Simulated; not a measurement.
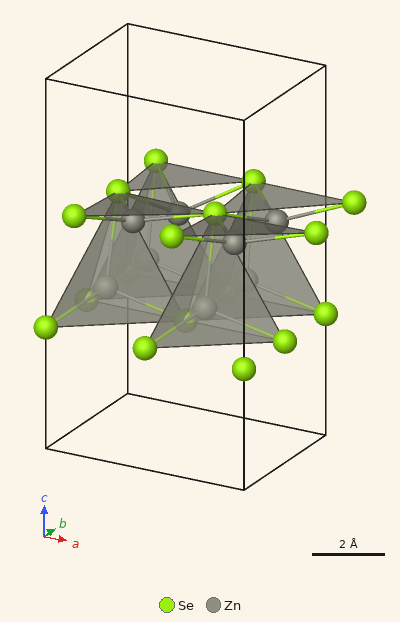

**Figure 1.** The structure (polyhedral view of the cell of the calculation, with the vacuum cut short, seen slightly off an axis; polyhedra are completed across the faces of the cell).

**ZnSe: single-point calculation (part 1 of 2)**

- system: ZnSe (slab, 16 atoms in the cell)
- method: DFT PBE, scalar-relativistic, plane waves, PAW, no spin polarisation

The structure derives from an entry of the Crystallography Open Database. It belongs to a series of runs on one base structure; here: the slab at its places in the relaxed adsorbed structure. Figures and captions count atoms from 1; the log counts them from 0 in places.

Input file:
```yaml
crystal:
  lattice:
    - [8.106046264, 0.0, 0.0]
    - [-4.053023132, 7.0200419889, 0.0]
    - [0.0, 0.0, 24.4085994121]
  atoms:
    - { symbol: Se, position: [0.5, 0.0, 0.3277533408] }
    - { symbol: Se, position: [0.5, 0.5, 0.3277533408] }
    - { symbol: Se, position: [0.0, 0.0, 0.3277533408] }
    - { symbol: Se, position: [0.0, 0.5, 0.3277533408] }
    - { symbol: Zn, position: [0.1666666667, 0.8333333333, 0.3616479476] }
    - { symbol: Zn, position: [0.1666666667, 0.3333333333, 0.3616479476] }
    - { symbol: Zn, position: [0.6666666667, 0.8333333333, 0.3616479476] }
    - { symbol: Zn, position: [0.6666666667, 0.3333333333, 0.3616479476] }
    - { symbol: Se, position: [0.6853714553, 0.880142404, 0.4763332106] }
    - { symbol: Se, position: [0.6937104852, 0.3873230033, 0.4705863467] }
    - { symbol: Se, position: [0.1937398506, 0.877922696, 0.4763233125] }
    - { symbol: Se, position: [0.2004026708, 0.3993569978, 0.4719356836] }
    - { symbol: Zn, position: [0.3665771495, 0.7318253941, 0.4324225915] }
    - { symbol: Zn, position: [0.3522154275, 0.214077223, 0.456514414] }
    - { symbol: Zn, position: [0.8640322194, 0.7286205123, 0.4476751097] }
    - { symbol: Zn, position: [0.8630353204, 0.2157824145, 0.4556063216] }
basis:
  ecutwfc: 420
kpoints:
  mp_grid: { grid: [2, 2, 1] }
hamiltonian:
  xc: pbe
scf:
  occupations: { method: gaussian, width: 0.05 }
output:
  forces: true
  eigenvalues: true
  write_density: true
  volumetric_format: npy
efield:
  axis: 3
  dipole_correction: true
  ramp_width: 0.04
```

Launched with:
```bash
dft run input.yaml --threads 4 --pin off --max-ram 10240MiB --backend cpu --events-out ev --progress --plain --runs-dir out
```

The program's output:
```
Engine: dft, aarch64-unknown-linux-gnu
Pseudopotentials: kind: paw
Pseudopotential: Se, paw, valence charge 16, recommended cutoff 420 eV (normal), Se.paw
Pseudopotential: Zn, paw, valence charge 12, recommended cutoff 420 eV (normal), Zn.paw
Functional definition: PBE
  parameter kappa = 0.804
  parameter beta = 0.06672455060314922
  exchange = pbe_x(kappa = kappa, mu = beta*pi^2/3)
  correlation = pbe_c(beta = beta)
Crystal: 16 atoms, lattice volume = 1388.966 Å³
Basis set: ecut = 420 eV, 27159 PW (Γ), exchange–correlation on 120×120×360 points (8 copies of the dense FFT grid, shifted against one another)
Bands: 135, of which v1, the nominal top of the filled ones, is band 112 counted from 1 (111 counted from 0)
Symmetry: 1 space group operations
Space group: P1 (ITA 1), of the structure as read, at distance tolerance 1.1e-4 Å
k-points: 4
Non-local potential: Se, projectors of the file, l = 0: 2, l = 1: 2, l = 2: 3, l = 3: 1
Non-local potential: Zn, projectors of the file, l = 0: 2, l = 1: 2, l = 2: 3, l = 3: 1
PAW form: soft (Blöchl's): semilocal exchange-correlation on the pseudo side does not see the compensation charge
PAW one-centre angular grid: Se, 590 points (default); XC on 64 Gauss nodes
PAW one-centre angular grid: Zn, 590 points (default); XC on 64 Gauss nodes
Initial density: superposition of atomic densities (neutral atoms: chi_scale 0, normalization atom), corrected by the library's trained network
Initial wavefunctions: pseudopotential atomic-orbital guess
Functional: x = pbe(κ = 0.804, μ = 0.2195149727645171), c = pbe(β = 0.06672455060314922)
SCF iter   1: F=—  HF=-70312.424218 eV  |F-HF|=—  |Δ(HF+E_count)|=         —  Δρ=8.84e-4  dr2=2.64e-2  ethr=1.77e-3  p=0.331 e·Å  D=4.32e-2 V/Å  ΔV_dip=-1.05 eV  dr2_dipole=3.79e-4  V_vac-E_F(+/−)=4.45/5.51 eV  ⟨swp⟩=9.5  Hψ=2524  notcnv=0  defer=33
efield: sawtooth ramp at fractional position 0.8820 (placed from the atoms, in the widest stretch of the axis that holds none; the zero of the levels goes with the place), width 0.0400; the density the first Hamiltonian is built on has a dipole p = 0.331 e·Å; the dipole correction subtracts the counter field D = 4.32e-2 V/Å, which shifts the + side's vacuum level by -1.05 eV against the − side's; the planar-averaged density in the ramp window peaks in size at 6.0e-6 e/Å³
preconditioner: auto → Resta (q_TF=auto, 2.013 Å⁻¹)  ε∞=2.3  [insulator: Δε(μ)=0.927 eV  Ē_g=10.349 eV  σ=0.050 eV  W_gap=1.00  n_scr=200 (ndim 8)  ℏωp=12.0 eV  f_vac=0.714  D(μ)=0.00/eV (n_scr^D=0)  ε∞_Penn≈2.3  vacuum switching on, ρ_ref=7.8e-3 e/Å³]
SCF iter   2: F=—  HF=-70312.428865 eV  |F-HF|=—  |Δ(HF+E_count)|=   4.65e-3  Δρ=4.49e-4  dr2=1.09e-2  ethr=1.18e-5  p=0.364 e·Å  D=4.74e-2 V/Å  ΔV_dip=-1.16 eV  dr2_dipole=1.10e-3  V_vac-E_F(+/−)=4.46/5.62 eV  ⟨swp⟩=2.0  Hψ=920  notcnv=0  defer=65
SCF iter   3: F=—  HF=-70312.427928 eV  |F-HF|=—  |Δ(HF+E_count)|=   9.36e-4  Δρ=2.49e-4  dr2=1.16e-3  ethr=4.85e-6  p=0.348 e·Å  D=4.53e-2 V/Å  ΔV_dip=-1.11 eV  dr2_dipole=1.76e-4  V_vac-E_F(+/−)=4.50/5.61 eV  ⟨swp⟩=2.0  Hψ=642  notcnv=0  defer=65
SCF iter   4: F=—  HF=-70312.428627 eV  |F-HF|=—  |Δ(HF+E_count)|=   6.98e-4  Δρ=9.82e-5  dr2=3.73e-4  ethr=5.19e-7  p=0.364 e·Å  D=4.74e-2 V/Å  ΔV_dip=-1.16 eV  dr2_dipole=2.39e-5  V_vac-E_F(+/−)=4.48/5.64 eV  ⟨swp⟩=2.0  Hψ=757  notcnv=0  defer=65
SCF iter   5: F=—  HF=-70312.428948 eV  |F-HF|=—  |Δ(HF+E_count)|=   3.22e-4  Δρ=4.34e-5  dr2=6.07e-5  ethr=1.66e-7  p=0.365 e·Å  D=4.76e-2 V/Å  ΔV_dip=-1.16 eV  dr2_dipole=8.55e-6  V_vac-E_F(+/−)=4.49/5.65 eV  ⟨swp⟩=2.2  Hψ=562  notcnv=0  defer=65
SCF iter   6: F=—  HF=-70312.429141 eV  |F-HF|=—  |Δ(HF+E_count)|=   1.92e-4  Δρ=2.91e-5  dr2=1.06e-5  ethr=2.71e-8  p=0.368 e·Å  D=4.79e-2 V/Å  ΔV_dip=-1.17 eV  dr2_dipole=7.74e-7  V_vac-E_F(+/−)=4.49/5.66 eV  ⟨swp⟩=2.0  Hψ=714  notcnv=0  defer=65
SCF iter   7: F=—  HF=-70312.429140 eV  |F-HF|=—  |Δ(HF+E_count)|=   7.56e-7  Δρ=8.23e-6  dr2=1.50e-6  ethr=4.74e-9  p=0.368 e·Å  D=4.79e-2 V/Å  ΔV_dip=-1.17 eV  dr2_dipole=1.63e-7  V_vac-E_F(+/−)=4.49/5.66 eV  ⟨swp⟩=2.0  Hψ=725  notcnv=0  defer=65
SCF iter   8: F=—  HF=-70312.429141 eV  |F-HF|=—  |Δ(HF+E_count)|=   1.17e-6  Δρ=2.16e-6  dr2=1.33e-7  ethr=6.70e-10  p=0.368 e·Å  D=4.79e-2 V/Å  ΔV_dip=-1.17 eV  dr2_dipole=1.86e-8  V_vac-E_F(+/−)=4.49/5.66 eV  ⟨swp⟩=2.0  Hψ=694  notcnv=0  defer=65
SCF iter   9: F=-70312.429141 eV  HF=-70312.429141 eV  |F-HF|=5.11e-8  |Δ(HF+E_count)|=   1.86e-7  Δρ=9.31e-7  dr2=1.64e-8  ethr=4.46e-11  p=0.368 e·Å  D=4.79e-2 V/Å  ΔV_dip=-1.17 eV  dr2_dipole=1.29e-9  V_vac-E_F(+/−)=4.49/5.66 eV  ⟨swp⟩=21.2  Hψ=3094  notcnv=0
SCF 1 converged in 9 iterations: F = -70312.429141 eV  dr2 = 1.64e-8
  greatest PAW one-centre occupation: 1.000 electrons in one spin orbital (limit 2), on the Se atom at site 8 (counted from 0), in its partial waves of l = 2
SCF converged after 9 iterations
Free energy (F): -70312.429141 eV
Harris-Foulkes:  -70312.429141 eV  (|F-HF|=5.11e-8)
Internal energy: -70312.429141 eV  (E = F + TS)
E sigma→0 (E₀):  -70312.429141 eV
Fermi energy:    -1.796573 eV
Dipole field:    D = 0.047875 V/Å  (p = 0.367483 e·Å, saw-weighted, corrected)
Work function:   Φ+ = 4.4934 eV   Φ− = 5.6620 eV
Levels:          The Fermi level and band energies are counted from a zero that moves with the ramp; work functions are not
--- Per-component energies (eV) ---
  E_band       = -5113.614235
  E_kinetic    = 1987.342484
  E_local      = -229765.522834  (includes V_loc(G=0)·N_el)
  E_nonlocal   = 149.440226
  E_hartree    = 112568.717421
  E_xc         = -1923.789644
  E_vxc        = -1190.894387  (∫ρ·V_xc dr)
  E_paw        = -29917.777898  (= ΣΔE_a)
  E_vpaw       = -1431.285321  (= ΣTr[D̂ρ^β])
  E_aug_tail   = -0.007496  (compensation charges beyond the density's cutoff)
  E_efield     = 0.008797  (sawtooth field / dipole correction)
  E_vefield    = -0.107559  (∫n·V_field dr)
  E_ewald      = 76589.159803
  E_smearing   = -0.000000  (= −TS)
  E_closure    = -0.000000  (closes the sum)
  Σ components = -70312.429141   (vs F -70312.429141, Δ=0.00e0)
--- Forces (eV/Å), atoms counted from 1 ---
  atom   1  Se    -0.00059799    -0.22658092     0.51397681
  atom   2  Se    -0.04478869     0.04769158     0.34518300
  atom   3  Se    -0.00058222    -0.12168097     0.49948139
  atom   4  Se     0.04553431     0.03801186     0.35299976
  atom   5  Zn    -0.21926750     0.00705145    -0.52871049
  atom   6  Zn     0.00790386     0.04039025    -0.38894622
  atom   7  Zn     0.22430724     0.00659644    -0.53678327
  atom   8  Zn    -0.00732087     0.15587038    -0.28503201
  atom   9  Se     0.00509080    -0.00394730     0.00594371
  atom  10  Se    -0.00634537    -0.01665962     0.02928581
  atom  11  Se     0.01304323     0.02141130     0.01365141
  atom  12  Se    -0.02522396     0.01749176     0.00411953
  atom  13  Zn    -0.00144499     0.01267322     0.00151614
  atom  14  Zn     0.01924206    -0.00866733    -0.00661280
  atom  15  Zn    -0.01487069     0.03255005    -0.02297067
  atom  16  Zn     0.00532056    -0.00221588     0.00293658
  max |Σ_I F_I| component: 3.87e-5 eV/Å
--- Band table (eV) ---
  k-point 0: bands = ["-49.7506", "-49.7501", "-49.7462", "-49.7456", "-49.7436", "-49.7425", "-49.7310", "-49.7285", "-49.7282", "-49.7244", "-49.7118", "-49.7094", "-49.7074", "-49.7050", "-49.7032", "-49.6989", "-49.6935", "-49.6916", "-49.6913", "-49.6837", "-48.8982", "-48.8967", "-48.8703", "-48.8400", "-48.8387", "-48.7217", "-48.7209", "-48.6903", "-48.6795", "-48.6734", "-48.6184", "-48.6151", "-48.6124", "-48.6091", "-48.5821", "-48.5752", "-48.5662", "-48.5594", "-48.5589", "-48.5518", "-15.7076", "-15.1421", "-15.1214", "-15.1185", "-14.4576", "-14.0065", "-13.8633", "-13.8166", "-9.6280", "-9.6261", "-9.5652", "-9.5243", "-9.4844", "-9.4719", "-9.4467", "-9.4377", "-9.3924", "-9.3565", "-9.3426", "-9.3404", "-9.3293", "-9.3130", "-9.3101", "-9.2939", "-9.2880", "-9.1726", "-9.1578", "-9.1371", "-8.7274", "-8.7118", "-8.6742", "-8.6292", "-8.5960", "-8.5887", "-8.5378", "-8.5371", "-8.5348", "-8.5284", "-8.4409", "-8.4399", "-8.4309", "-8.3870", "-8.3753", "-8.3684", "-8.3330", "-8.2911", "-8.2776", "-8.2568", "-7.7076", "-7.5457", "-7.4846", "-6.8031", "-6.7617", "-6.6474", "-6.5064", "-4.8002", "-4.7174", "-4.6838", "-4.5852", "-4.3972", "-4.2716", "-3.5025", "-3.4842", "-3.4194", "-3.3775", "-3.3447", "-3.3119", "-3.2240", "-3.1461", "-2.9394", "-2.3326", "-2.2752", "-1.3179", "-0.8520", "-0.5791", "-0.3268", "-0.1096", "0.5336", "0.6936", "0.9120", "1.0995", "1.2414", "1.5209", "2.2207", "2.7069", "2.7228", "2.9107", "2.9568", "3.1688", "3.2612", "3.5144", "3.7706", "4.0201", "4.2512", "4.3399"]
```

A run of the PBE single point behind this (16 atoms in its input) took 16 s (wall time) on 4 threads of Arm Neoverse V1, with a peak memory of 3.6 GiB. The host was shared with other jobs. The program was a development build.
